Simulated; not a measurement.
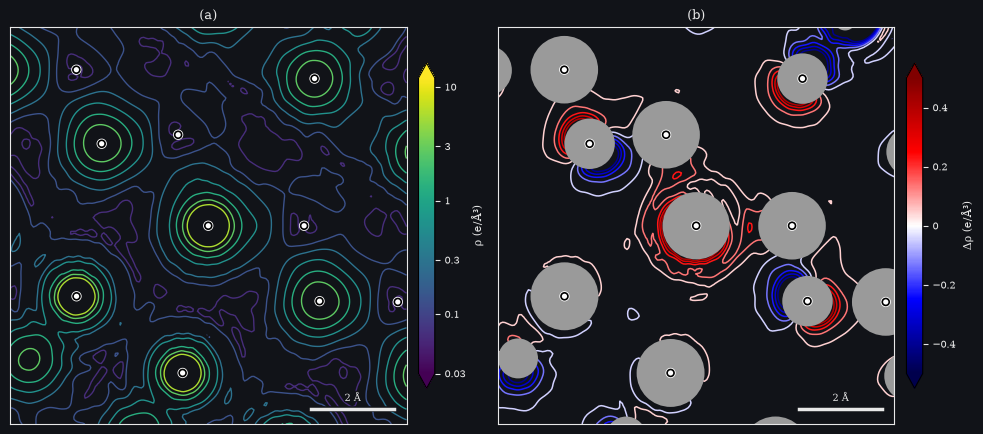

A point defect in AlGaN2, in a 48-site supercell (relaxed): (a) valence pseudo-density and (b) its difference from the perfect crystal, on a plane through the defect site (centre) and two of its neighbours; periodic copies of the defect may show near the edges. Circles mark nuclei; grey discs cover the cores in (b).

Host space group P3m1; k mesh 2×2×2, Gaussian smearing of 0.05 eV; spin-polarised. The host cell comes from a database of computed structures, not from a measurement. Periodic copies of the defect are only 7.5 Å apart, so its states may overlap. The defect started at one place with small seeded moments; other sites and spin states weren't tried.

All numbers below come from DFT PBE, scalar-relativistic, plane waves, PAW.

Q: Which defect is it: an aluminium vacancy, interstitial H or Se on a nitrogen site?

A: Se on a nitrogen site: the site holds an atom whose density differs from that of its host twins. Counted by group (filled d shells left out), the cell holds 1 valence electron more than the perfect one, and a moment of 0.5 μB.

Cost: 3 timed runs behind this (inputs of 48 atoms) needed 12 s to 6.9 min of wall time each, on 4 threads of Arm Neoverse V1. Launch command: `dft run input.yaml --threads 4 --pin off --max-ram 10240MiB --backend cpu --events-out ev --progress --plain --runs-dir out`. The machines were shared, and the program was a development build.
